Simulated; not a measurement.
System: Nb₃Al, space group Pm-3n (No. 223).

Starting cell:
```
CELL_PARAMETERS angstrom
5.20732 0.00000 0.00000
0.00000 5.20732 0.00000
0.00000 0.00000 5.20732
ATOMIC_POSITIONS crystal
Al 0.00000 0.00000 0.00000
Al 0.50000 0.50000 0.50000
Nb 0.25000 0.00000 0.50000
Nb 0.75000 0.00000 0.50000
Nb 0.00000 0.50000 0.25000
Nb 0.00000 0.50000 0.75000
Nb 0.50000 0.75000 0.00000
Nb 0.50000 0.25000 0.00000
```

Computed with an electronic-structure code: volume and cell lengths of one structure relaxed by several density functionals; plane waves with PAW datasets, Γ-centred k mesh. All runs: no spin polarisation.

occupations Gaussian; smearing width 0.1 eV.

The space group named is that of the starting cell.

Describe the result: the volume by functional. The cases: PBE+D3(BJ); PBE; PBEsol.

PBE+D3(BJ) gives 16.884 Å³/atom, PBEsol 17.005 Å³/atom and PBE 17.541 Å³/atom.

```tsv
functional	volume (Å³/atom)
PBE+D3(BJ)	16.884
PBE	17.541
PBEsol	17.005
```

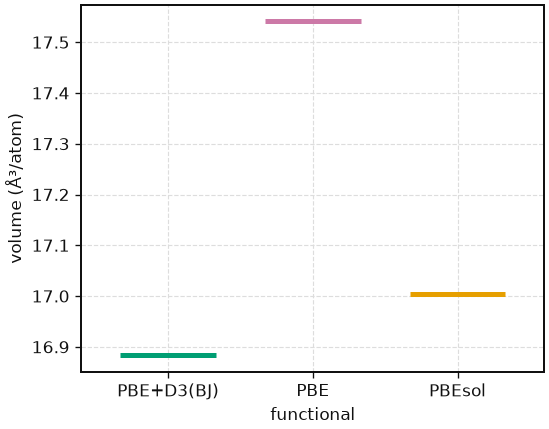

Wall-clock times with 8 atoms in the input, where recorded: PBE cell relaxation, 19 s; PBEsol cell relaxation, 20 s; PBE+D3(BJ) cell relaxation, 20 s. They ran on 2 threads of Intel Xeon 6975P-C (Granite Rapids). This isn't a like-for-like benchmark. The hosts were shared, and the program was a development build.
